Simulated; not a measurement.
**GeSe: single-point calculation (part 2 of 2)**

GeSe (slab, 8 atoms in the cell); DFT PBE+D3(BJ), scalar-relativistic, plane waves, PAW, PAW set soft_1, no spin polarisation; cutoff 420 eV, 7×6×1 k-mesh, Gaussian smearing of 0.05 eV. The structure derives from an entry of the Crystallography Open Database.

Geometry of the input (Å; fractional positions):
```
3.9629  0.0000  0.0000
0.0000  4.2335  0.0000
0.0000  0.0000  22.7020
Ge 0.7500  0.5990  0.2021
Se 0.2500  0.0175  0.1982
Se 0.7500  0.5175  0.3128
Ge 0.2500  0.0990  0.3089
Ge 1.7500  1.5990  0.4801
Se 1.2500  1.0175  0.4762
Se 1.7500  1.5175  0.5908
Ge 1.2500  1.0990  0.5869
```

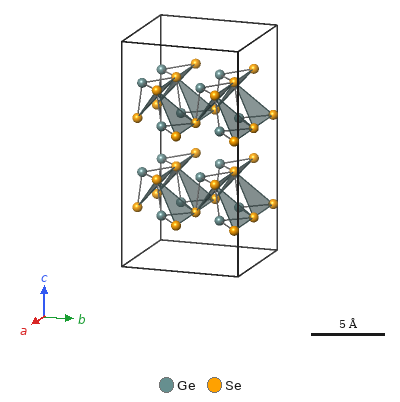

The structure as given in the input (polyhedral view of the 2 × 2 repeat of the cell, with the vacuum cut short, seen slightly off an axis; polyhedra are completed across the faces of the cell).

**Output, continued**
```
SCF iter   1: F=—  HF=-39060.629572 eV  |F-HF|=—  |Δ(HF+E_count)|=         —  Δρ=1.78e-2  dr2=1.84e0  ethr=1.53e-3  p=-0.000 e·Å  D=-4.04e-6 V/Å  ΔV_dip=0.00 eV  dr2_dipole=2.93e-10  V_vac-E_F(+/−)=5.14/5.14 eV  ⟨swp⟩=1.0  Hψ=5619  notcnv=0
efield: sawtooth ramp at fractional position 0.8745 (placed from the atoms, in the widest stretch of the axis that holds none; the zero of the levels goes with the place), width 0.0400; the density the first Hamiltonian is built on has a dipole p = -0.000 e·Å; the dipole correction subtracts the counter field D = -4.04e-6 V/Å, which shifts the + side's vacuum level by +0.00 eV against the − side's; the planar-averaged density in the ramp window peaks in size at 7.1e-6 e/Å³
preconditioner: auto → Resta (q_TF=auto, 2.251 Å⁻¹)  ε∞=2.7  [insulator: Δε(μ)=1.404 eV  Ē_g=9.140 eV  σ=0.050 eV  W_gap=1.00  n_scr=84 (ndim 8)  ℏωp=12.0 eV  f_vac=0.456  D(μ)=0.00/eV (n_scr^D=0)  ε∞_Penn≈2.7  vacuum switching on, ρ_ref=6.1e-3 e/Å³]
SCF iter   2: F=—  HF=-39060.218771 eV  |F-HF|=—  |Δ(HF+E_count)|=   4.11e-1  Δρ=8.45e-3  dr2=2.50e-1  ethr=1.53e-3  p=0.000 e·Å  D=1.36e-6 V/Å  ΔV_dip=-0.00 eV  dr2_dipole=1.82e-10  V_vac-E_F(+/−)=4.67/4.67 eV  ⟨swp⟩=2.9  Hψ=1717  notcnv=0  defer=2
SCF iter   3: F=—  HF=-39060.202015 eV  |F-HF|=—  |Δ(HF+E_count)|=   1.68e-2  Δρ=3.29e-3  dr2=5.81e-2  ethr=2.08e-4  p=-0.000 e·Å  D=-6.99e-6 V/Å  ΔV_dip=0.00 eV  dr2_dipole=5.47e-9  V_vac-E_F(+/−)=4.41/4.41 eV  ⟨swp⟩=2.3  Hψ=2340  notcnv=0  defer=91
SCF iter   4: F=—  HF=-39060.207892 eV  |F-HF|=—  |Δ(HF+E_count)|=   5.88e-3  Δρ=1.39e-3  dr2=5.48e-2  ethr=4.84e-5  p=0.000 e·Å  D=1.19e-5 V/Å  ΔV_dip=-0.00 eV  dr2_dipole=1.96e-8  V_vac-E_F(+/−)=4.10/4.10 eV  ⟨swp⟩=2.3  Hψ=1654  notcnv=0  defer=91
SCF iter   5: F=—  HF=-39060.204403 eV  |F-HF|=—  |Δ(HF+E_count)|=   3.49e-3  Δρ=5.79e-4  dr2=5.27e-3  ethr=4.57e-5  p=-0.000 e·Å  D=-6.02e-6 V/Å  ΔV_dip=0.00 eV  dr2_dipole=2.83e-9  V_vac-E_F(+/−)=4.15/4.15 eV  ⟨swp⟩=2.0  Hψ=1310  notcnv=0  defer=91
SCF iter   6: F=—  HF=-39060.204647 eV  |F-HF|=—  |Δ(HF+E_count)|=   2.44e-4  Δρ=2.18e-4  dr2=2.60e-4  ethr=4.39e-6  p=-0.000 e·Å  D=-4.80e-7 V/Å  ΔV_dip=0.00 eV  dr2_dipole=4.63e-10  V_vac-E_F(+/−)=4.10/4.10 eV  ⟨swp⟩=2.0  Hψ=1191  notcnv=0  defer=91
SCF iter   7: F=—  HF=-39060.204875 eV  |F-HF|=—  |Δ(HF+E_count)|=   2.27e-4  Δρ=5.88e-5  dr2=1.45e-5  ethr=2.17e-7  p=-0.000 e·Å  D=-1.38e-5 V/Å  ΔV_dip=0.00 eV  dr2_dipole=1.92e-8  V_vac-E_F(+/−)=4.08/4.08 eV  ⟨swp⟩=2.0  Hψ=1701  notcnv=0  defer=91
SCF iter   8: F=—  HF=-39060.204874 eV  |F-HF|=—  |Δ(HF+E_count)|=   8.07e-7  Δρ=2.04e-5  dr2=1.35e-6  ethr=1.21e-8  p=0.000 e·Å  D=1.20e-5 V/Å  ΔV_dip=-0.00 eV  dr2_dipole=2.71e-8  V_vac-E_F(+/−)=4.07/4.07 eV  ⟨swp⟩=2.0  Hψ=2112  notcnv=0  defer=91
SCF iter   9: F=—  HF=-39060.204876 eV  |F-HF|=—  |Δ(HF+E_count)|=   2.46e-6  Δρ=5.88e-6  dr2=4.90e-7  ethr=1.13e-9  p=-0.000 e·Å  D=-4.65e-5 V/Å  ΔV_dip=0.00 eV  dr2_dipole=2.64e-7  V_vac-E_F(+/−)=4.07/4.07 eV  ⟨swp⟩=2.0  Hψ=1381  notcnv=0  defer=91
SCF iter  10: F=—  HF=-39060.204877 eV  |F-HF|=—  |Δ(HF+E_count)|=   3.13e-7  Δρ=5.93e-6  dr2=1.18e-6  ethr=4.08e-10  p=0.000 e·Å  D=7.71e-5 V/Å  ΔV_dip=-0.00 eV  dr2_dipole=8.42e-7  V_vac-E_F(+/−)=4.07/4.07 eV  ⟨swp⟩=2.0  Hψ=1295  notcnv=0  defer=91  recentre
SCF iter  11: F=-39060.204877 eV  HF=-39060.204877 eV  |F-HF|=1.23e-8  |Δ(HF+E_count)|=   1.33e-7  Δρ=1.44e-6  dr2=1.04e-8  ethr=8.33e-11  p=-0.000 e·Å  D=-5.82e-6 V/Å  ΔV_dip=0.00 eV  dr2_dipole=1.81e-9  V_vac-E_F(+/−)=4.07/4.07 eV  ⟨swp⟩=13.2  Hψ=8275  notcnv=0
WARN: dispersion: an atom stands within reach of a switch of its C6 between two reference coordination numbers of its element: through that C6 alone, e_disp changes by 0.025 eV or more while the distances to its neighbours run over a stretch of 0.05 Å that contains this geometry (sites counted from 0 in the run's list of atoms or, in a supercell that it derives, in that cell's: here a list of 8) — site 3 (Ge): coordination number 3.215 (about 2.98 to 3.45 with every neighbour 0.05 Å farther or nearer), switch near 3.408 between the references 2.919 (weight 0.82) and 3.897 (weight 0.18), e_disp changing by some 0.03 eV; site 4 (Ge): coordination number 3.215 (about 2.98 to 3.45 with every neighbour 0.05 Å farther or nearer), switch near 3.408 between the references 2.919 (weight 0.82) and 3.897 (weight 0.18), e_disp changing by some 0.03 eV; some 0.05 eV in sum. This is how the published method behaves, and the energy and the forces stay consistent. Where you compare this geometry's total energy with another's, compare their components.e_disp too, and, where the geometries are yours to choose, keep both on one side of the switch, which a site's coordination number tells: a relaxation that ends in reach of it can search the other side under relax.adjacent_minimum: search, except where no move that the cell, the constraints and the symmetry allow carries the atom there
SCF 1 converged in 11 iterations: F = -39060.204877 eV  dr2 = 1.04e-8
  greatest PAW one-centre occupation: 1.000 electrons in one spin orbital (limit 2), on the Se atom at site 2 (counted from 0), in its partial waves of l = 2
WARN: The output density's exchange-correlation potential varies sharply where the density is thin. Do not read a vacuum level from v_tot or v_xc, or from such a field of the output density. On a cell that repeats whose density bears no net charge and no dipole along the vacuum's axis use v_es (v_loc + v_h of the components); under efield.dipole_correction with no amplitude use v_es + v_field, which holds any external_charges[].barrier, or the levels of the report's work_function block, which leave it out; under a non-zero efield.amplitude the vacuum is tilted and has no level; on a cell that repeats and bears such a dipole with no correction it is tilted too, and efield.dipole_correction with no amplitude gives each side of its ramp a level where efield: is served; in a cell that repeats whose density bears a net charge (total_charge, or a fill off its count) it is curved and has none; of a slab under crystal.periodic whose density bears no net charge use v_es, which has a level on each side, short of where the two are joined; of another it falls or rises all the way out and has none; of a slab beside external_charges read slab_vacuum_level instead, which it has where they leave it neutral. The grid or the basis barely resolves most such structure, and the values can differ between equally converged runs; as a rule a tighter scf.convergence.dr2_threshold does not remove it. Where the density itself ripples (under the LDA too) a higher basis.ecutwfc lessens it. The files hold the spikes' plane waves up to the density's cutoff. Files: v_tot_of_output_density and the like, and their columns of v_z.tsv (output.write_potential); v_xc_of_output_density and the like, and their columns of v_comp_z.tsv (output.write_potential_components). Measured: with its Gaussian average of σ = 0.25 Å subtracted twice, the exchange-correlation potential is over 0.1 eV at 4 of the grid points where the equally averaged density (valence and model cores) is under 1e-3 e/Å³, and 0.125 eV at the most among them, at an averaged density of 2.2e-8 e/Å³. See output.write_potential in the manual, Limitations
SCF converged after 11 iterations
Free energy (F): -39060.204877 eV
Harris-Foulkes:  -39060.204877 eV  (|F-HF|=1.23e-8)
Internal energy: -39060.204877 eV  (E = F + TS)
E sigma→0 (E₀):  -39060.204877 eV
Fermi energy:    2.177576 eV
Dipole field:    D = 0.000036 V/Å  (p = 0.000075 e·Å, saw-weighted, corrected)
Work function:   Φ+ = 4.0706 eV   Φ− = 4.0714 eV
Levels:          The Fermi level and band energies are counted from a zero that moves with the ramp; work functions are not
--- Per-component energies (eV) ---
  E_band       = -2904.379210
  E_kinetic    = 803.703764
  E_local      = -87781.968067  (includes V_loc(G=0)·N_el)
  E_nonlocal   = -567.975264
  E_hartree    = 43566.147251
  E_xc         = -627.215886
  E_vxc        = -620.369661  (∫ρ·V_xc dr)
  E_paw        = -16546.314651  (= ΣΔE_a)
  E_vpaw       = -1870.068814  (= ΣTr[D̂ρ^β])
  E_aug_tail   = -0.001498  (compensation charges beyond the density's cutoff)
  E_efield     = 0.000000  (sawtooth field / dipole correction)
  E_vefield    = 0.000000  (∫n·V_field dr)
  E_ewald      = 22095.620572
  E_disp       = -2.201098  (pairwise vdW)
  E_smearing   = -0.000000  (= −TS)
  E_closure    = 0.000000  (closes the sum)
  Σ components = -39060.204877   (vs F -39060.204877, Δ=0.00e0)
--- Forces (eV/Å), atoms counted from 1 ---
  atom   1  Ge     0.00000000     0.03074255    -0.02049708
  atom   2  Se     0.00000000    -0.02465968    -0.06647374
  atom   3  Se     0.00000000     0.01014511     0.15136702
  atom   4  Ge     0.00000000    -0.01623203     0.19386258
  atom   5  Ge     0.00000000    -0.01623269    -0.19382429
  atom   6  Se     0.00000000     0.01013792    -0.15140578
  atom   7  Se     0.00000000    -0.02465293     0.06643582
  atom   8  Ge     0.00000000     0.03074426     0.02052732
  max |Σ_I F_I| component: 8.14e-6 eV/Å
--- Band table (eV; the first three rows and the last of 16) ---
  k-point 0: bands = ["-45.8709", "-45.8709", "-45.8705", "-45.8705", "-45.8515", "-45.8515", "-45.8474", "-45.8474", "-45.8411", "-45.8410", "-45.8296", "-45.8295", "-45.8288", "-45.8287", "-45.8053", "-45.8053", "-45.8024", "-45.8024", "-45.7945", "-45.7944", "-22.8668", "-22.8668", "-22.8659", "-22.8659", "-22.8546", "-22.8546", "-22.8545", "-22.8544", "-22.8472", "-22.8471", "-22.8346", "-22.8345", "-22.8323", "-22.8322", "-22.8282", "-22.8281", "-22.8226", "-22.8225", "-22.8155", "-22.8153", "-12.4568", "-12.4109", "-11.0980", "-11.0269", "-5.6421", "-5.5822", "-4.2828", "-4.1899", "-2.4626", "-1.9909", "-1.7640", "-1.7195", "-1.5874", "-1.5329", "-0.2030", "-0.2029", "-0.1629", "-0.1156", "0.8507", "0.9975", "3.1095", "3.9293", "4.5045", "4.5830", "5.2113", "5.2728", "5.8544", "5.8720", "5.9062", "6.3796", "6.6850", "7.0751"]
  k-point 1: bands = ["-45.8709", "-45.8709", "-45.8705", "-45.8705", "-45.8515", "-45.8515", "-45.8474", "-45.8474", "-45.8411", "-45.8410", "-45.8296", "-45.8295", "-45.8288", "-45.8287", "-45.8053", "-45.8052", "-45.8024", "-45.8024", "-45.7945", "-45.7944", "-22.8665", "-22.8665", "-22.8663", "-22.8662", "-22.8551", "-22.8551", "-22.8544", "-22.8544", "-22.8462", "-22.8461", "-22.8344", "-22.8344", "-22.8321", "-22.8320", "-22.8281", "-22.8280", "-22.8227", "-22.8226", "-22.8158", "-22.8156", "-12.3180", "-12.2744", "-11.0840", "-11.0247", "-6.0382", "-5.9736", "-4.8006", "-4.6724", "-2.4439", "-1.8983", "-1.4034", "-1.3508", "-1.3035", "-1.2827", "-0.1061", "-0.0283", "0.4358", "0.4403", "0.6275", "0.8850", "3.1032", "4.0310", "4.4962", "4.5349", "4.7843", "4.8251", "5.0485", "5.0572", "6.1246", "6.2344", "6.2517", "6.3379"]
  k-point 2: bands = ["-45.8709", "-45.8709", "-45.8705", "-45.8705", "-45.8514", "-45.8514", "-45.8474", "-45.8474", "-45.8411", "-45.8410", "-45.8296", "-45.8295", "-45.8288", "-45.8287", "-45.8053", "-45.8052", "-45.8024", "-45.8024", "-45.7945", "-45.7944", "-22.8669", "-22.8668", "-22.8659", "-22.8658", "-22.8561", "-22.8561", "-22.8544", "-22.8543", "-22.8442", "-22.8441", "-22.8341", "-22.8340", "-22.8318", "-22.8317", "-22.8280", "-22.8279", "-22.8229", "-22.8228", "-22.8164", "-22.8163", "-11.9405", "-11.9057", "-11.1446", "-11.1195", "-6.5658", "-6.4765", "-5.7801", "-5.6435", "-2.0460", "-1.4899", "-0.8964", "-0.8522", "-0.7142", "-0.5536", "0.0220", "0.0616", "0.3213", "0.6028", "1.5461", "1.5544", "3.1233", "3.1494", "3.4039", "3.9826", "4.0107", "4.4307", "4.4353", "4.4883", "4.8347", "4.9415", "5.2696", "6.2363"]
  k-point 15: bands = ["-45.8710", "-45.8710", "-45.8702", "-45.8702", "-45.8514", "-45.8514", "-45.8475", "-45.8475", "-45.8410", "-45.8410", "-45.8297", "-45.8296", "-45.8285", "-45.8284", "-45.8053", "-45.8052", "-45.8025", "-45.8024", "-45.7944", "-45.7943", "-22.8720", "-22.8719", "-22.8631", "-22.8631", "-22.8592", "-22.8591", "-22.8498", "-22.8497", "-22.8426", "-22.8425", "-22.8371", "-22.8371", "-22.8297", "-22.8297", "-22.8283", "-22.8282", "-22.8225", "-22.8225", "-22.8148", "-22.8147", "-11.0251", "-11.0251", "-10.9863", "-10.9863", "-5.9592", "-5.9591", "-5.8728", "-5.8728", "-3.2656", "-3.2656", "-3.2493", "-3.2493", "-1.9470", "-1.9470", "-1.8389", "-1.8389", "-0.4285", "-0.4285", "0.0857", "0.0857", "4.6294", "4.6294", "5.1202", "5.1202", "6.7783", "6.7783", "6.8301", "6.8301", "7.0770", "7.0771", "7.1525", "7.1526"]
```

**Summary**

- outcome: converged
- electrons treated: 120
- free energy: −39060.2049 eV
- vacuum level above the Fermi level, top face: 4.07 eV
- vacuum level above the Fermi level, bottom face: 4.07 eV
- Fermi energy: 2.178 eV
- gap on the k-point mesh: 1.25 eV
- work function (upper face): 4.07 eV
- largest force (length of the vector): 0.195 eV/Å
- hardware: 2 threads of AMD EPYC (Zen 5), 32 GiB of memory available, shared host
- wall time: 8.7 s (CPU time 17 s)
- peak memory: 0.84 GiB

**Remarks**

Notes on the run: the exchange-correlation potential is rough where the density is thin.
